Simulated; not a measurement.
**Single-point calculation, with input and output: YCuO2**

YCuO2 (4 atoms in the cell), computed with DFT PBE+U, scalar-relativistic, plane waves, PAW, Ueff = 4 eV on Cu d, no spin polarisation.

The structure derives from a Materials Project entry. Figures and captions count atoms from 1; the log counts them from 0 in places.

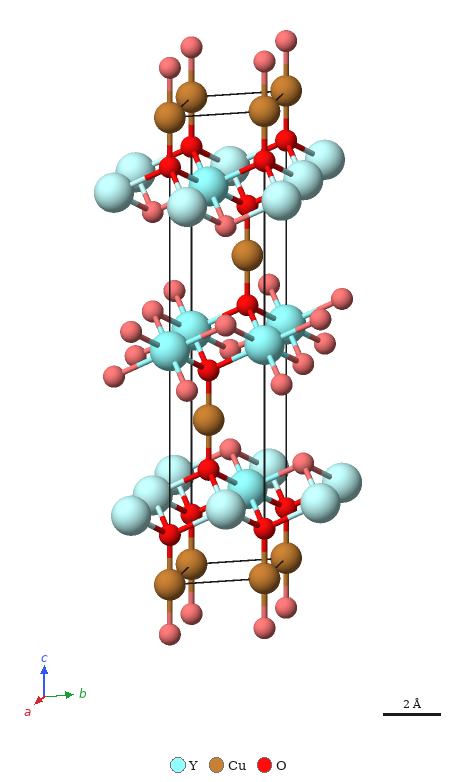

Figure 1. The structure as given in the input (ball-and-stick view of the cell 3 times as large as that of the calculation, set on its symmetry axes, seen slightly off an axis; neighbours outside the cell are drawn fainter). Near neighbours in the crystal (not all of them lie inside the picture): Y has 6 O at 2.28 Å; Cu has 2 O at 1.81 Å; O has 1 Cu at 1.81 Å and 3 Y at 2.28 Å.

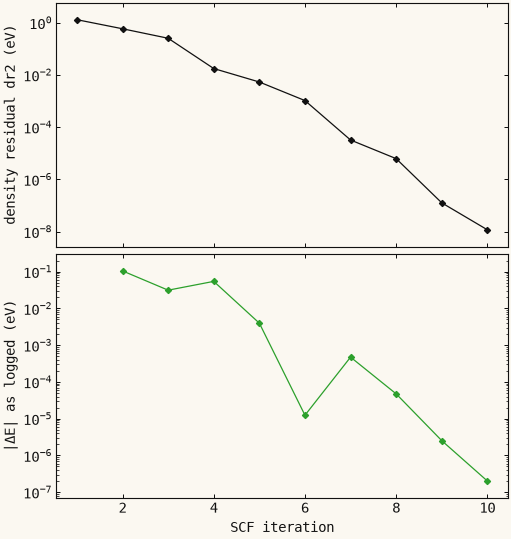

Figure 2. Convergence of the self-consistent field: density residual dr2 and size of the energy change against the SCF iteration. The residual falls at every step.

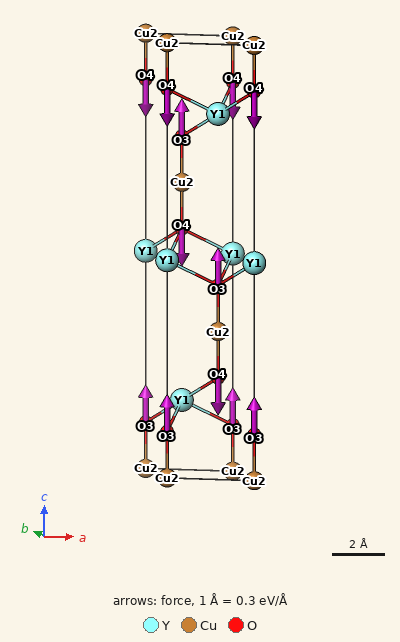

Figure 3. Forces on the atoms as pink arrows (ball-and-stick view of the cell 3 times as large as that of the calculation, set on its symmetry axes, seen slightly off an axis; atoms are numbered from 1 in the order of the input). The largest act on O3, O4 (0.45 eV/Å). The geometry is not a stationary point of this energy.

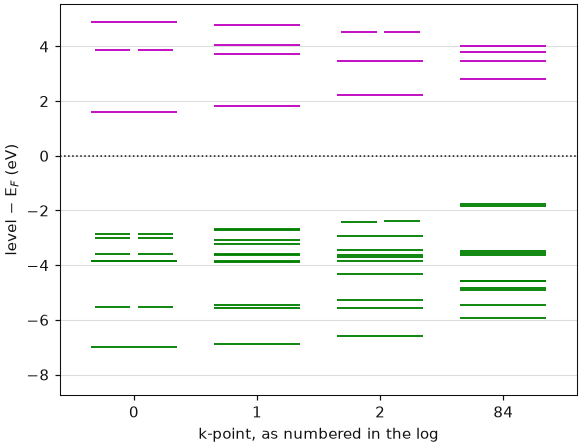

Figure 4. Kohn–Sham levels near the Fermi level (dotted) at the few k-points that the log prints; levels within 0.02 eV of each other stand side by side. Among these points the highest filled and lowest empty levels are 3.36 eV apart; the gap on the full mesh, 3.21 eV, has an edge at a point that isn't printed.

The input that produced these results follows, with the program's output.

Input:
```yaml
crystal:
  lattice:
    - [1.7653291805, 1.0192132776, 5.672733472]
    - [-1.7653291805, 1.0192132776, 5.672733472]
    - [0.0, -2.0384265552, 5.672733472]
  atoms:
    - { symbol: "Y", position: [0.5, 0.5, 0.5] }
    - { symbol: Cu, position: [0.0, 0.0, 0.0] }
    - { symbol: O, position: [0.10644023, 0.10644023, 0.10644023] }
    - { symbol: O, position: [0.89355977, 0.89355977, 0.89355977] }
basis:
  ecutwfc: 420
  fft_grid_basis: typed
kpoints:
  mp_grid: { grid: [9, 9, 9] }
hamiltonian:
  xc: pbe
  hubbard: { sites: [{ species: Cu, l: d, u_eff: 4.0 }] }
scf:
  occupations: { method: gaussian, width: 0.05 }
output:
  forces: true
  stress: true
  eigenvalues: true
  bader: true
  write_density: true
  volumetric_format: npy
  elf: true
```

Launch command:
```bash
dft run input.yaml --threads 1 --pin off --max-ram 2560MiB --backend cpu --events-out ev --progress --plain --runs-dir out
```

The program's output:
```
Y: projections on atomic orbitals take those of the free atom [Ar 3d10] 4s2 4p6 4d1 5s2, of charge +0.00 (hamiltonian.pseudopotentials.projection_atoms); the dataset's partial waves leave at most 3.7e-6 of an orbital's norm unspanned inside its sphere
Cu: projections on atomic orbitals take those of the free atom [Ne] 3s2 3p6 3d10 4s1, of charge +0.00 (hamiltonian.pseudopotentials.projection_atoms); the dataset's partial waves leave at most 2.0e-6 of an orbital's norm unspanned inside its sphere
O: projections on atomic orbitals take those of the free atom [He] 2s2 2p4, of charge +0.00 (hamiltonian.pseudopotentials.projection_atoms); the dataset's partial waves leave at most 1.9e-8 of an orbital's norm unspanned inside its sphere
Engine: dft, x86_64-unknown-linux-gnu
Pseudopotentials: kind: paw
Pseudopotential: Y, paw, valence charge 11, recommended cutoff 420 eV (normal), Y.paw
Pseudopotential: Cu, paw, valence charge 19, recommended cutoff 420 eV (normal), Cu.paw
Pseudopotential: O, paw, valence charge 6, recommended cutoff 420 eV (normal), O.paw
Functional definition: PBE
  parameter kappa = 0.804
  parameter beta = 0.06672455060314922
  exchange = pbe_x(kappa = kappa, mu = beta*pi^2/3)
  correlation = pbe_c(beta = beta)
Crystal: 4 atoms, lattice volume = 61.240 Å³
Basis set: ecut = 420 eV, 1189 PW (Γ), exchange–correlation on 90×90×90 points (8 copies of the dense FFT grid, shifted against one another)
Bands: 26, of which v1, the nominal top of the filled ones, is band 21 counted from 1 (20 counted from 0)
Symmetry: 12 space group operations
Space group: R-3m (ITA 166), of the structure as read, at distance tolerance 3.9e-5 Å
k-points: 85 of 729
Non-local potential: Y, projectors of the file, l = 0: 3, l = 1: 2, l = 2: 2, l = 3: 1
Non-local potential: Cu, projectors of the file, l = 0: 3, l = 1: 2, l = 2: 3, l = 3: 1
Non-local potential: O, projectors of the file, l = 0: 2, l = 1: 2, l = 2: 1
PAW form: soft (Blöchl's): semilocal exchange-correlation on the pseudo side does not see the compensation charge
PAW one-centre angular grid: Y, 590 points (default); XC on 64 Gauss nodes
PAW one-centre angular grid: Cu, 590 points (default); XC on 64 Gauss nodes
PAW one-centre angular grid: O, 110 points (default); XC on 64 Gauss nodes
Initial density: superposition of atomic densities (chi_scale 0.1, normalization cell, long waves of neutral atoms under a Hubbard term (reshape's long-wave potential 0.06 eV rms, cloud 2.56 Å wide))
Initial wavefunctions: pseudopotential atomic-orbital guess
Functional: x = pbe(κ = 0.804, μ = 0.2195149727645171), c = pbe(β = 0.06672455060314922)
iter 1 solved again at ethr=3.06e-3 eV; its pass at ethr=3.10e-3 eV (dr2=1.29e0 eV) is discarded
SCF iter   1: F=—  HF=-11612.865817 eV  |F-HF|=—  |Δ(HF+E_count)|=         —  Δρ=4.67e-2  dr2=1.30e0  ethr=3.06e-3  ⟨swp⟩=1.0  Hψ=11328  notcnv=0
preconditioner: auto → Resta (q_TF=auto, 2.562 Å⁻¹)  ε∞=5.1  [insulator: Δε(μ)=3.304 eV  Ē_g=13.317 eV  σ=0.050 eV  W_gap=1.00  n_scr=22 (ndim 8)  ℏωp=26.8 eV  f_vac=0.000  D(μ)=0.00/eV (n_scr^D=0)  ε∞_Penn≈5.1]
SCF iter   2: F=—  HF=-11612.760467 eV  |F-HF|=—  |Δ(HF+E_count)|=   1.05e-1  Δρ=3.38e-2  dr2=5.84e-1  ethr=3.06e-3  ⟨swp⟩=2.1  Hψ=3490  notcnv=0  defer=1
SCF iter   3: F=—  HF=-11612.791848 eV  |F-HF|=—  |Δ(HF+E_count)|=   3.14e-2  Δρ=2.36e-2  dr2=2.53e-1  ethr=1.39e-3  ⟨swp⟩=2.0  Hψ=4586  notcnv=0  defer=85
SCF iter   4: F=—  HF=-11612.737305 eV  |F-HF|=—  |Δ(HF+E_count)|=   5.45e-2  Δρ=7.12e-3  dr2=1.75e-2  ethr=6.03e-4  ⟨swp⟩=2.1  Hψ=4325  notcnv=0  defer=85
SCF iter   5: F=—  HF=-11612.741276 eV  |F-HF|=—  |Δ(HF+E_count)|=   3.97e-3  Δρ=2.97e-3  dr2=5.34e-3  ethr=4.18e-5  ⟨swp⟩=2.0  Hψ=3658  notcnv=0  defer=85
SCF iter   6: F=—  HF=-11612.741263 eV  |F-HF|=—  |Δ(HF+E_count)|=   1.24e-5  Δρ=1.39e-3  dr2=1.04e-3  ethr=1.27e-5  ⟨swp⟩=2.0  Hψ=3115  notcnv=0  defer=85
SCF iter   7: F=—  HF=-11612.741737 eV  |F-HF|=—  |Δ(HF+E_count)|=   4.73e-4  Δρ=3.36e-4  dr2=3.21e-5  ethr=2.47e-6  ⟨swp⟩=2.0  Hψ=3060  notcnv=0  defer=85
SCF iter   8: F=—  HF=-11612.741784 eV  |F-HF|=—  |Δ(HF+E_count)|=   4.73e-5  Δρ=1.34e-4  dr2=6.21e-6  ethr=7.65e-8  ⟨swp⟩=2.1  Hψ=3043  notcnv=0  defer=85
SCF iter   9: F=—  HF=-11612.741786 eV  |F-HF|=—  |Δ(HF+E_count)|=   2.52e-6  Δρ=1.41e-5  dr2=1.26e-7  ethr=1.48e-8  ⟨swp⟩=2.0  Hψ=2997  notcnv=0  defer=85
SCF iter  10: F=-11612.741787 eV  HF=-11612.741787 eV  |F-HF|=1.54e-8  |Δ(HF+E_count)|=   2.01e-7  Δρ=4.27e-6  dr2=1.17e-8  ethr=2.38e-10  ⟨swp⟩=9.0  Hψ=9303  notcnv=0
SCF 1 converged in 10 iterations: F = -11612.741787 eV  dr2 = 1.17e-8
  greatest PAW one-centre occupation: 1.000 electrons in one spin orbital (limit 2), on the Cu atom at site 1 (counted from 0), in its partial waves of l = 0
SCF converged after 10 iterations
Free energy (F): -11612.741787 eV
Harris-Foulkes:  -11612.741787 eV  (|F-HF|=1.54e-8)
Internal energy: -11612.741787 eV  (E = F + TS)
E sigma→0 (E₀):  -11612.741787 eV
Fermi energy:    9.525835 eV
--- Per-component energies (eV) ---
  E_band       = -612.799153
  E_kinetic    = 958.275156
  E_local      = -6826.615994  (includes V_loc(G=0)·N_el)
  E_nonlocal   = 543.912627
  E_hartree    = 2910.943011
  E_xc         = -410.916949
  E_vxc        = -503.409682  (∫ρ·V_xc dr)
  E_hubbard    = 0.509773  (on-site DFT+U / exact-exchange correction)
  E_vhub       = -18.402095  (the Hubbard potential's part of the band-sum identity)
  E_paw        = -4811.041810  (= ΣΔE_a)
  E_vpaw       = -588.446366  (= ΣTr[D̂ρ^β])
  E_aug_tail   = 0.005172  (compensation charges beyond the density's cutoff)
  E_ewald      = -3977.812772
  E_smearing   = -0.000000  (= −TS)
  E_closure    = -0.000000  (closes the sum)
  Σ components = -11612.741787   (vs F -11612.741787, Δ=0.00e0)
--- Forces (eV/Å), atoms counted from 1 ---
  atom   1  Y      0.00000000     0.00000000     0.00000000
  atom   2  Cu     0.00000000     0.00000000     0.00000000
  atom   3  O     -0.00000000     0.00000000     0.44733558
  atom   4  O     -0.00000000    -0.00000000    -0.44733558
  max |Σ_I F_I| component: 9.25e-18 eV/Å
--- Stress (GPa, compression-positive) ---
        1.758295       0.000000       0.000000
        0.000000       1.758295       0.000000
        0.000000       0.000000       6.849604
  P = ⅓ Tr σ = 3.4554 GPa (34.554 kbar)
--- Band table (eV; the first three rows and the last of 85) ---
  k-point 0: bands = ["-101.8928", "-59.4249", "-59.2373", "-59.2373", "-32.5331", "-13.0932", "-12.3052", "-12.3052", "-9.4572", "-8.0229", "2.5399", "3.9807", "3.9807", "5.6690", "5.6929", "5.9258", "5.9258", "6.5293", "6.5293", "6.6783", "6.6783", "11.1303", "13.4093", "13.4093", "14.4149", "15.4575"]
  k-point 1: bands = ["-101.8928", "-59.4249", "-59.2374", "-59.2374", "-32.5244", "-13.0498", "-12.5112", "-12.3248", "-9.2414", "-8.1212", "2.6515", "3.9565", "4.0546", "5.6307", "5.6850", "5.8990", "5.9479", "6.3003", "6.4376", "6.8059", "6.8656", "11.3457", "13.2327", "13.5920", "14.3247", "15.5326"]
  k-point 2: bands = ["-101.8927", "-59.4249", "-59.2378", "-59.2374", "-32.5024", "-13.0095", "-12.8603", "-12.3739", "-8.8266", "-8.3364", "2.9417", "3.9557", "4.2461", "5.1924", "5.6600", "5.8275", "5.8808", "6.0889", "6.6105", "7.1136", "7.1272", "11.7462", "12.9972", "14.0514", "14.0713", "15.5630"]
  k-point 84: bands = ["-101.8928", "-59.4250", "-59.2375", "-59.2374", "-32.5239", "-13.0737", "-12.5047", "-12.3250", "-9.0083", "-8.3748", "3.5916", "4.0871", "4.6318", "4.7065", "4.9311", "4.9634", "5.8929", "5.9618", "6.0461", "7.6765", "7.7750", "12.3377", "13.0032", "13.3188", "13.5436", "15.1262"]
Occupation matrices written to [file]
--- Bader charges: 4 sites ---
  site symbol  charge [e]  shift [e]
     0      Y      2.1744     0.0002
     1     Cu      0.4891     0.0061
     2      O     -1.3318     0.0030
     3      O     -1.3318     0.0030
  estimated error of the sums over rays = 1.9e-4 e
```

Summary:

| quantity | value |
| --- | --- |
| outcome | converged |
| space group (tolerance 0.01 Å) | R-3m (166) |
| electrons treated | 42 |
| free energy | −11612.7418 eV |
| Fermi energy | 9.526 eV |
| gap on the k-point mesh | 3.21 eV |
| pressure | 3.46 GPa |
| largest force (length of the vector) | 0.447 eV/Å |
| hardware | 1 thread of Intel Xeon @ 2.50GHz (Skylake/Cascade Lake), 16 GiB of memory available, shared host |
| wall time | 67 s |
| peak memory | 0.61 GiB |
